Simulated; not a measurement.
**HgSe: band-structure calculation**

System: HgSe (C2, 6 atoms in the cell).
Method: DFT, PBE, plane waves, PAW, no spin polarisation.

The structure derives from a Materials Project entry. The geometry comes from this level: r2scan-rvv10 (a point of a series of strains). It belongs to a series of runs on one base structure; here: uniaxial_x strain +4.6%. Figures and captions count atoms from 1; the log counts them from 0 in places.

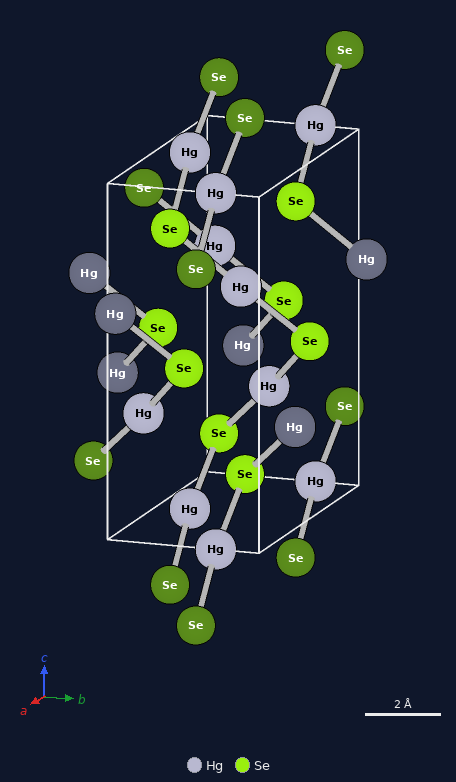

The structure as given in the input (ball-and-stick view of the cell 2 times as large as that of the calculation, set on its symmetry axes, seen slightly off an axis; neighbours outside the cell are drawn fainter). Near neighbours in the crystal (not all of them lie inside the picture): Hg has 2 Se at 2.51 Å; Se has 2 Hg at 2.51 Å.

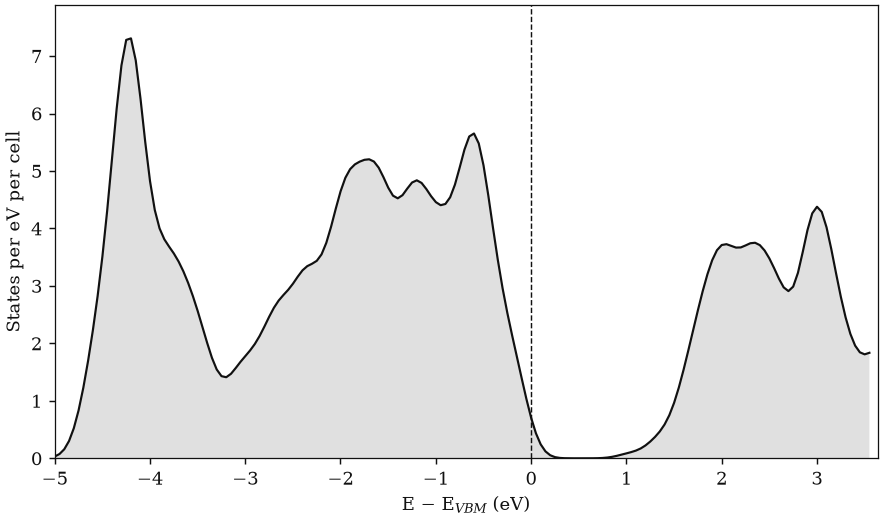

Density of states (the curve is built from the levels of the k mesh with Gaussians 0.3 eV wide, which also blur the band edges), with energies from the valence-band top. There is a gap of 0.98 eV on the k-point mesh. Small ripples come from the finite k-point mesh.

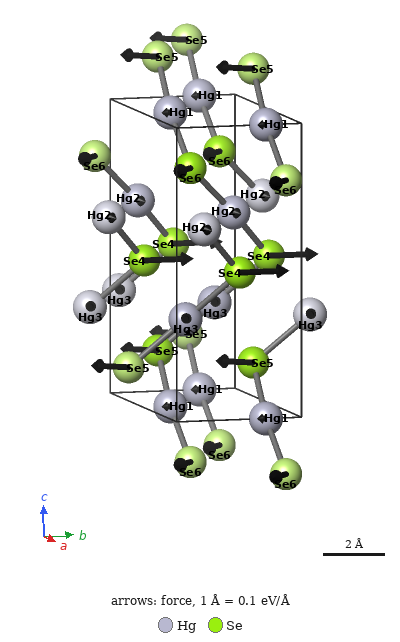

Forces on the atoms as black arrows (ball-and-stick view of the cell 2 times as large as that of the calculation, set on its symmetry axes, seen slightly off an axis; neighbours outside the cell are drawn fainter; atoms are numbered from 1 in the order of the input). The largest act on all 3 Se atoms (0.17 eV/Å). The geometry is not a stationary point of this energy.

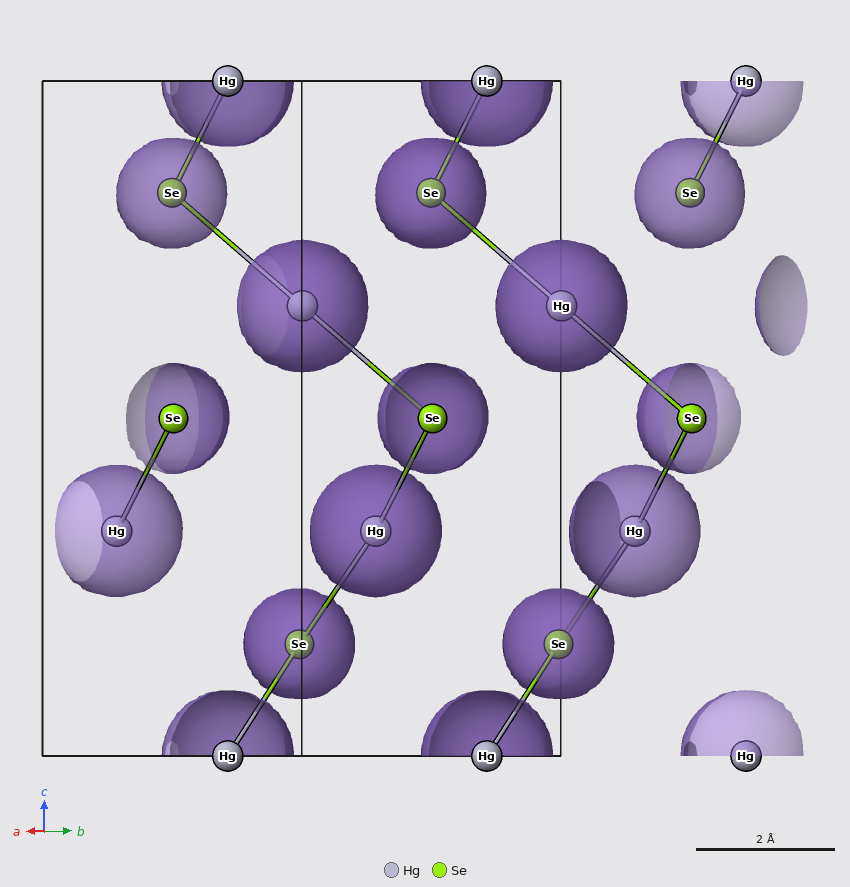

Isosurface of the valence pseudo-density at 1 e/Å³ (purple), seen along [110]. Sticks mark near contacts. The outline is the cell set on symmetry axes. At this value the density breaks into separate islands; it holds about 75 % of the electrons treated as valence (semicore included). It is pinched off along the Hg–Se (2.51 Å) contacts. On the grid the lowest density along these lines, outside the cores, is 0.55 e/Å³ (Hg–Se, 2.51 Å). The fields are those of the smooth PAW valence density.

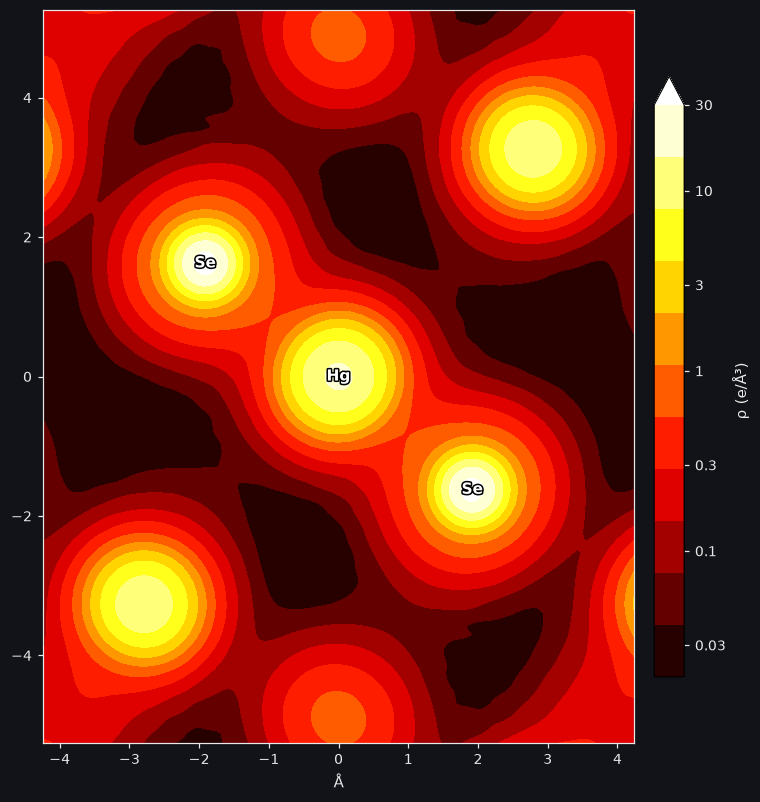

Valence electron density on the (010) plane of the conventional cell. Hg–Se (2.51 Å): ρ is about 0.55 e/Å³ halfway. Away from the nuclei the density in this plane falls to 0.02 e/Å³ at its lowest.

The input and output of the run follow.

### Input
```yaml
crystal:
  lattice:
    - [3.8939374743, -2.1499193118, 0.0013336961]
    - [3.8939374743, 2.1499193118, 0.0013336961]
    - [-0.0037212804, 0.0, 9.8056429383]
  atoms:
    - { symbol: Hg, position: [0.2849163907, 0.7150836093, 0.0] }
    - { symbol: Hg, position: [-0.0032001745, 0.2864229736, 0.6668429284] }
    - { symbol: Hg, position: [0.7135770264, 1.0032001745, 0.3331570716] }
    - { symbol: Se, position: [0.4946678664, 0.5053321336, 0.5] }
    - { symbol: Se, position: [1.0086052257, 0.4995818248, 0.1655619193] }
    - { symbol: Se, position: [0.5004181752, -0.0086052257, 0.8344380807] }
kpoints:
  mp_grid: { grid: [12, 12, 4] }
  band_path:
    path:
      - [0.0, 0.0, 0.0]
      - [0.4999996138, 0.4999990988, -6.2675e-06]
      - [0.3333330758, 0.6666661517, -6.2675e-06]
      - [0.0, 0.0, 0.5]
      - [0.4999996138, 0.4999990988, 0.4999937325]
      - [0.3333330758, 0.6666661517, 0.4999937325]
    npoints: 1
hamiltonian:
  xc: pbe
scf:
  occupations: { method: fermi_dirac, width: 0.02 }
  n_extra_bands: 5
output:
  forces: true
  stress: true
  eigenvalues: true
  write_density: true
  write_potential: true
  elf: true
  volumetric_format: npy
```

Command:
```bash
dft run input.yaml --threads 4 --pin off --max-ram 4608MiB --backend cpu --events-out ev --progress --plain --runs-dir out
```

### The program's output
```
scf.n_extra_bands = 5 over 54 filled bands (N_el = 108.0): the run solves 59 bands
Engine: dft, aarch64-unknown-linux-gnu
Pseudopotentials: kind: paw
Pseudopotential: Hg, paw, valence charge 20, recommended cutoff 420 eV (normal), Hg.paw
Pseudopotential: Se, paw, valence charge 16, recommended cutoff 420 eV (normal), Se.paw
Functional definition: PBE
  parameter kappa = 0.804
  parameter beta = 0.06672455060314922
  exchange = pbe_x(kappa = kappa, mu = beta*pi^2/3)
  correlation = pbe_c(beta = beta)
Crystal: 6 atoms, lattice volume = 164.179 Å³
Basis set: ecut = 420 eV, 3207 PW (Γ), exchange–correlation on 60×60×144 points (8 copies of the dense FFT grid, shifted against one another)
Bands: 59, of which v1, the nominal top of the filled ones, is band 54 counted from 1 (53 counted from 0)
Symmetry: 2 space group operations
Space group: C2 (ITA 5), of the structure as read, at distance tolerance 5.5e-5 Å
k-points: 164 of 576 (time reversal used)
Non-local potential: Hg, projectors of the file, l = 0: 3, l = 1: 2, l = 2: 2, l = 3: 1
Non-local potential: Se, projectors of the file, l = 0: 2, l = 1: 2, l = 2: 3, l = 3: 1
PAW form: soft (Blöchl's): semilocal exchange-correlation on the pseudo side does not see the compensation charge
PAW one-centre angular grid: Hg, 590 points (default); XC on 64 Gauss nodes
PAW one-centre angular grid: Se, 590 points (default); XC on 64 Gauss nodes
Initial density: superposition of atomic densities (neutral atoms: chi_scale 0, normalization atom), corrected by the library's trained network
Initial wavefunctions: pseudopotential atomic-orbital guess
Functional: x = pbe(κ = 0.804, μ = 0.2195149727645171), c = pbe(β = 0.06672455060314922)
SCF iter   1: F=—  HF=-57848.658648 eV  |F-HF|=—  |Δ(HF+E_count)|=         —  Δρ=1.43e-3  dr2=2.54e-3  ethr=1.77e-3  ⟨swp⟩=6.0  Hψ=34226  notcnv=0
preconditioner: auto → Resta (q_TF=auto, 2.544 Å⁻¹)  ε∞=6.7  [insulator: Δε(μ)=0.979 eV  Ē_g=8.894 eV  σ=0.020 eV  W_gap=1.00  n_scr=40 (ndim 8)  ℏωp=21.3 eV  f_vac=0.088  D(μ)=0.00/eV (n_scr^D=0)  ε∞_Penn≈6.7]
SCF iter   2: F=—  HF=-57848.663060 eV  |F-HF|=—  |Δ(HF+E_count)|=   4.41e-3  Δρ=6.86e-4  dr2=5.49e-4  ethr=2.35e-6  ⟨swp⟩=2.2  Hψ=20262  notcnv=0  defer=71
SCF iter   3: F=—  HF=-57848.663296 eV  |F-HF|=—  |Δ(HF+E_count)|=   2.35e-4  Δρ=2.03e-4  dr2=6.04e-5  ethr=5.08e-7  ⟨swp⟩=2.0  Hψ=13943  notcnv=0  defer=71
SCF iter   4: F=—  HF=-57848.663337 eV  |F-HF|=—  |Δ(HF+E_count)|=   4.16e-5  Δρ=5.60e-5  dr2=6.53e-6  ethr=5.59e-8  ⟨swp⟩=2.0  Hψ=16214  notcnv=0  defer=71
SCF iter   5: F=—  HF=-57848.663340 eV  |F-HF|=—  |Δ(HF+E_count)|=   2.20e-6  Δρ=2.51e-5  dr2=1.49e-6  ethr=6.04e-9  ⟨swp⟩=2.0  Hψ=16403  notcnv=0  defer=71
SCF iter   6: F=—  HF=-57848.663340 eV  |F-HF|=—  |Δ(HF+E_count)|=   5.58e-7  Δρ=7.45e-6  dr2=1.34e-7  ethr=1.38e-9  ⟨swp⟩=2.0  Hψ=16403  notcnv=0  defer=71
SCF iter   7: F=-57848.663340 eV  HF=-57848.663340 eV  |F-HF|=3.78e-10  |Δ(HF+E_count)|=   9.81e-8  Δρ=2.26e-6  dr2=1.32e-8  ethr=9.26e-11  ⟨swp⟩=11.3  Hψ=64028  notcnv=0
SCF 1 converged in 7 iterations: F = -57848.663340 eV  dr2 = 1.32e-8
  greatest PAW one-centre occupation: 1.000 electrons in one spin orbital (limit 2), on the Hg atom at site 2 (counted from 0), in its partial waves of l = 0
NSCF: frozen V_eff on 6 k-points
SCF converged after 7 iterations
Free energy (F): -57848.663340 eV
Harris-Foulkes:  -57848.663340 eV  (|F-HF|=3.78e-10)
Internal energy: -57848.663340 eV  (E = F + TS)
E sigma→0 (E₀):  -57848.663340 eV
Fermi energy:    9.487272 eV
--- Per-component energies (eV) ---
  E_band       = -2569.440186
  E_kinetic    = 2164.666740
  E_local      = -16476.546279  (includes V_loc(G=0)·N_el)
  E_nonlocal   = -1568.278667
  E_hartree    = 7529.374438
  E_xc         = -972.732757
  E_vxc        = -1079.744132  (∫ρ·V_xc dr)
  E_paw        = -35567.741133  (= ΣΔE_a)
  E_vpaw       = -668.292857  (= ΣTr[D̂ρ^β])
  E_aug_tail   = 0.001016  (compensation charges beyond the density's cutoff)
  E_ewald      = -12957.406697
  E_smearing   = -0.000000  (= −TS)
  E_closure    = 0.000000  (closes the sum)
  Σ components = -57848.663340   (vs F -57848.663340, Δ=0.00e0)
--- Forces (eV/Å), atoms counted from 1 ---
  atom   1  Hg     0.00000000    -0.03066685     0.00000000
  atom   2  Hg     0.03414414     0.01764224    -0.00158155
  atom   3  Hg    -0.03414414     0.01764224     0.00158155
  atom   4  Se     0.00000000     0.17140323     0.00000000
  atom   5  Se    -0.14469566    -0.08800966    -0.00882922
  atom   6  Se     0.14469566    -0.08800966     0.00882922
  max |Σ_I F_I| component: 1.53e-6 eV/Å
--- Stress (GPa, compression-positive) ---
        1.424895       0.000000       0.349286
        0.000000       2.461198       0.000000
        0.349287       0.000000       2.270456
  P = ⅓ Tr σ = 2.0522 GPa (20.522 kbar)
--- Band table (eV; the first three rows and the last of 164) ---
  k-point 0: bands = ["-105.4139", "-105.3592", "-105.3591", "-53.9823", "-53.9292", "-53.9288", "-53.8205", "-53.8043", "-53.7660", "-53.7659", "-53.7501", "-53.7500", "-38.2491", "-38.2487", "-38.2461", "-38.2461", "-38.2035", "-38.2015", "-38.1452", "-38.1452", "-38.1148", "-38.1148", "-38.0987", "-38.0923", "-38.0923", "-38.0637", "-38.0418", "-4.2662", "-3.4929", "-3.4786", "1.8274", "1.8412", "2.1920", "2.2495", "2.2904", "2.4824", "2.5824", "2.6259", "2.6460", "2.8189", "2.8224", "2.8865", "2.9175", "2.9430", "2.9663", "4.7539", "4.7797", "7.1000", "7.3328", "7.5736", "7.7235", "8.7314", "8.8900", "8.9345", "9.9670", "11.7066", "11.8190", "13.1432", "13.2290"]
  k-point 1: bands = ["-105.4139", "-105.3592", "-105.3591", "-53.9823", "-53.9292", "-53.9288", "-53.8205", "-53.8043", "-53.7660", "-53.7659", "-53.7501", "-53.7500", "-38.2491", "-38.2487", "-38.2461", "-38.2461", "-38.2035", "-38.2015", "-38.1452", "-38.1452", "-38.1148", "-38.1148", "-38.0987", "-38.0923", "-38.0923", "-38.0637", "-38.0418", "-4.2076", "-3.7795", "-3.2358", "1.5481", "2.0278", "2.1594", "2.3031", "2.3617", "2.5122", "2.5494", "2.5842", "2.6636", "2.8233", "2.8324", "2.8744", "2.9102", "2.9486", "2.9735", "4.6235", "5.1213", "6.5031", "7.5052", "7.6787", "7.7359", "8.7846", "8.9009", "8.9436", "10.2070", "11.4230", "11.6981", "12.9223", "13.9006"]
  k-point 2: bands = ["-105.4139", "-105.3592", "-105.3591", "-53.9823", "-53.9292", "-53.9288", "-53.8205", "-53.8043", "-53.7660", "-53.7659", "-53.7501", "-53.7500", "-38.2491", "-38.2487", "-38.2461", "-38.2461", "-38.2035", "-38.2015", "-38.1452", "-38.1452", "-38.1148", "-38.1148", "-38.0987", "-38.0923", "-38.0923", "-38.0637", "-38.0418", "-4.0592", "-4.0143", "-3.1343", "1.4175", "2.0841", "2.1130", "2.3661", "2.4758", "2.4796", "2.4930", "2.6162", "2.6335", "2.8282", "2.8474", "2.8791", "2.8796", "2.9631", "2.9746", "4.5904", "5.7032", "5.7674", "7.5171", "7.7389", "7.7623", "8.8163", "8.9254", "8.9450", "10.7612", "10.8499", "11.5919", "12.8886", "14.0651"]
  k-point 163: bands = ["-105.4139", "-105.3591", "-105.3591", "-53.9824", "-53.9292", "-53.9289", "-53.8205", "-53.8044", "-53.7661", "-53.7661", "-53.7501", "-53.7500", "-38.2492", "-38.2486", "-38.2461", "-38.2460", "-38.2035", "-38.2015", "-38.1452", "-38.1452", "-38.1148", "-38.1148", "-38.0987", "-38.0924", "-38.0922", "-38.0636", "-38.0418", "-3.7488", "-3.6049", "-3.2915", "1.5534", "2.1707", "2.2588", "2.3958", "2.4955", "2.5928", "2.6192", "2.7041", "2.7536", "2.8420", "2.9034", "2.9851", "2.9900", "3.0245", "3.0310", "4.1894", "4.7592", "5.3182", "6.1713", "6.9293", "7.2383", "7.3482", "8.2879", "8.3790", "10.5653", "11.3441", "12.0129", "12.6090", "13.8544"]
```

### File v_z.tsv
```
# z_ang	v_es[eV]	v_tot[eV]
# format = dft-planar-average/11
# xc	pbe
# density_cutoff_ev	1680
# datasets	Hg=:simpson_from_first_knot:soft	Se=:simpson_from_first_knot:soft
# lattice	3.893937474	-2.149919312	0.001333696
# lattice	3.893937474	2.149919312	0.001333696
# lattice	-0.003721280	0.000000000	9.805642938
# sites	6
# site	80	3.893937474	0.924824811	0.001333696
# site	80	1.100370361	0.622666399	6.539201385
# site	80	6.683783307	0.622666399	3.269108946
# site	34	3.892076834	0.022927314	4.904155165
# site	34	5.872169972	-1.094359240	1.625452528
# site	34	1.911983696	-1.094359240	8.182857802
0.000000	4.118367e0	-6.033554e0
0.136189	4.246363e0	-5.861263e0
0.272379	4.642686e0	-5.336969e0
0.408568	5.313672e0	-4.478400e0
0.544758	6.217184e0	-3.359960e0
0.680947	7.113157e0	-2.259988e0
0.817137	7.716524e0	-1.493938e0
0.953326	8.013789e0	-1.093578e0
1.089516	8.133034e0	-9.715667e-1
1.225705	8.219888e0	-9.881256e-1
1.361895	8.305789e0	-1.041829e0
1.498084	8.362133e0	-1.084521e0
1.634274	8.385964e0	-1.084251e0
1.770463	8.373723e0	-1.038609e0
1.906653	8.332051e0	-9.509945e-1
2.042842	8.268294e0	-8.541444e-1
2.179032	8.220004e0	-7.906870e-1
2.315221	8.150667e0	-8.614594e-1
2.451411	7.878046e0	-1.235734e0
2.587600	7.242070e0	-2.037370e0
2.723790	6.298244e0	-3.192891e0
2.859979	5.375868e0	-4.341984e0
2.996169	4.698501e0	-5.220943e0
3.132358	4.301830e0	-5.756483e0
3.268548	4.177182e0	-5.932698e0
3.404737	4.312430e0	-5.756229e0
3.540927	4.719302e0	-5.220869e0
3.677116	5.404932e0	-4.343397e0
3.813306	6.328700e0	-3.199977e0
3.949495	7.255648e0	-2.066419e0
4.085685	7.874260e0	-1.285145e0
4.221874	8.152245e0	-9.062945e-1
4.358064	8.240357e0	-8.174563e-1
4.494253	8.305759e0	-8.607816e-1
4.630443	8.379333e0	-9.380004e-1
4.766632	8.427729e0	-1.004038e0
4.902822	8.445467e0	-1.027036e0
5.039011	8.427729e0	-1.004038e0
5.175201	8.379333e0	-9.380004e-1
5.311390	8.305759e0	-8.607816e-1
5.447580	8.240357e0	-8.174563e-1
5.583769	8.152245e0	-9.062945e-1
5.719959	7.874260e0	-1.285145e0
5.856148	7.255648e0	-2.066419e0
5.992338	6.328700e0	-3.199977e0
6.128527	5.404932e0	-4.343397e0
6.264717	4.719302e0	-5.220869e0
6.400906	4.312430e0	-5.756229e0
6.537096	4.177182e0	-5.932698e0
6.673285	4.301830e0	-5.756483e0
6.809475	4.698501e0	-5.220943e0
6.945664	5.375868e0	-4.341984e0
7.081854	6.298244e0	-3.192891e0
7.218043	7.242070e0	-2.037370e0
7.354233	7.878046e0	-1.235734e0
7.490422	8.150667e0	-8.614594e-1
7.626612	8.220004e0	-7.906870e-1
7.762801	8.268294e0	-8.541444e-1
7.898991	8.332051e0	-9.509945e-1
8.035180	8.373723e0	-1.038609e0
8.171370	8.385964e0	-1.084251e0
8.307559	8.362133e0	-1.084521e0
8.443749	8.305789e0	-1.041829e0
8.579938	8.219888e0	-9.881256e-1
8.716128	8.133034e0	-9.715667e-1
8.852317	8.013789e0	-1.093578e0
8.988507	7.716524e0	-1.493938e0
9.124696	7.113157e0	-2.259988e0
9.260886	6.217184e0	-3.359960e0
9.397075	5.313672e0	-4.478400e0
9.533265	4.642686e0	-5.336969e0
9.669454	4.246363e0	-5.861263e0
```

### Key numbers

```tsv
quantity	value
outcome	converged
space group (tolerance 0.01 Å)	C2 (5)
electrons treated	108
free energy	−57848.6633 eV
Fermi energy	9.487 eV
gap on the k-point mesh	0.98 eV
pressure	2.05 GPa
largest force (length of the vector)	0.171 eV/Å
hardware	4 threads of Arm Neoverse V2, 24 GiB of memory available, shared host
wall time	52 s (CPU time 3.5 min)
peak memory	1.3 GiB
```

### Remarks

Spin–orbit coupling is left out, which matters for Hg.
